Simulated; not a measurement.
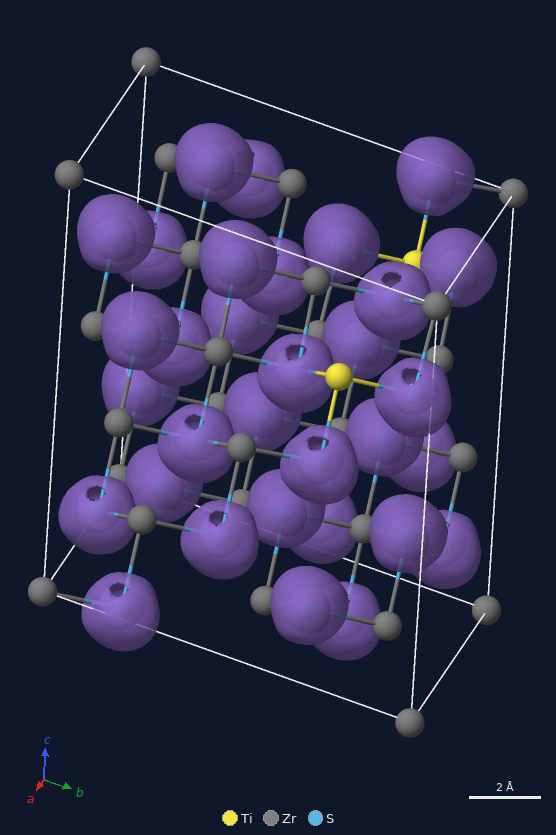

Figure. Zr15TiS32 (cell with a defect). Isosurface of the ELF at 0.8 (purple), seen slightly off an axis. Core shells and regions of very low density are left out. Sticks mark near contacts.

The program warned that a starting moment wasn't kept; spin-polarised, but the moments vanished.

Theory: DFT PBE, scalar-relativistic, plane waves, PAW.

In a PAW calculation such maps are meaningful between the atoms, not at the nuclei.

```
CELL_PARAMETERS angstrom
7.37042 6.38297 6.75791
-7.37042 6.38297 -6.75791
-7.37042 -6.38297 6.75791
ATOMIC_POSITIONS crystal
Ti 0.00000 0.75000 0.75000
Zr 0.24784 0.12163 0.87386
Zr 0.00000 0.50218 0.50218
Zr 0.24784 0.87399 0.62622
Zr 0.00000 0.25000 0.25000
Zr 0.50000 0.25000 0.75000
Zr 0.24959 0.62517 0.37546
Zr 0.75216 0.62601 0.87378
Zr 0.00000 0.99782 0.99782
Zr 0.50000 0.00073 0.50073
Zr 0.24959 0.37413 0.12442
Zr 0.75216 0.37837 0.62614
Zr 0.50000 0.75000 0.25000
Zr 0.75041 0.12587 0.37558
Zr 0.50000 0.49927 0.99927
Zr 0.75041 0.87483 0.12454
S 0.47641 0.70788 0.01768
S 0.72649 0.08346 0.14304
S 0.47755 0.45899 0.76749
S 0.72667 0.83310 0.89206
S 0.47755 0.21006 0.51855
S 0.97605 0.20692 0.01713
S 0.73679 0.59125 0.64555
S 0.22618 0.58297 0.14321
S 0.47641 0.95872 0.26853
S 0.97506 0.94851 0.76478
S 0.72667 0.33461 0.39357
S 0.22562 0.33145 0.89211
S 0.97506 0.71028 0.52655
S 0.22558 0.08264 0.64294
S 0.97605 0.45891 0.26913
S 0.22562 0.83351 0.39417
S 0.26321 0.90875 0.85445
S 0.52245 0.28994 0.98145
S 0.27333 0.66690 0.60794
S 0.52245 0.04101 0.73251
S 0.27351 0.41654 0.35696
S 0.77442 0.41736 0.85706
S 0.52359 0.79212 0.48232
S 0.02494 0.78972 0.97345
S 0.27333 0.16539 0.10643
S 0.77438 0.16855 0.60789
S 0.52359 0.54128 0.23147
S 0.02494 0.55149 0.73522
S 0.77382 0.91703 0.35679
S 0.02395 0.29308 0.48287
S 0.77438 0.66649 0.10583
S 0.02395 0.04109 0.23087
```

### Identify the bonds, lone pairs and shells in this picture.

The surface consists of 32 regions wrapped around S (the valence shell of each), counted in one cell of 48 atoms. Any copies at cell faces, edges or corners count once. Along the contacts the grid gives the following. Ti–S (2.47 Å): the ELF peaks at about 0.85 in the valence shell of S, 0.9 Å from its nucleus, and is about 0.50 at the midpoint. Zr–S (2.57 Å): the ELF peaks at about 0.85 in the valence shell of S, 0.8 Å from its nucleus, and is about 0.40 at the midpoint.

Cost: a run of the PBE relaxation behind this (48 atoms in its input) needed 4.8 min (wall time) on 4 threads of Arm Neoverse V1, with a peak memory of 7.3 GiB. Launch command: `dft run input.yaml --threads 4 --pin off --max-ram 10240MiB --backend cpu --events-out ev --progress --plain --runs-dir out`. The host was shared, and the program was a development build.
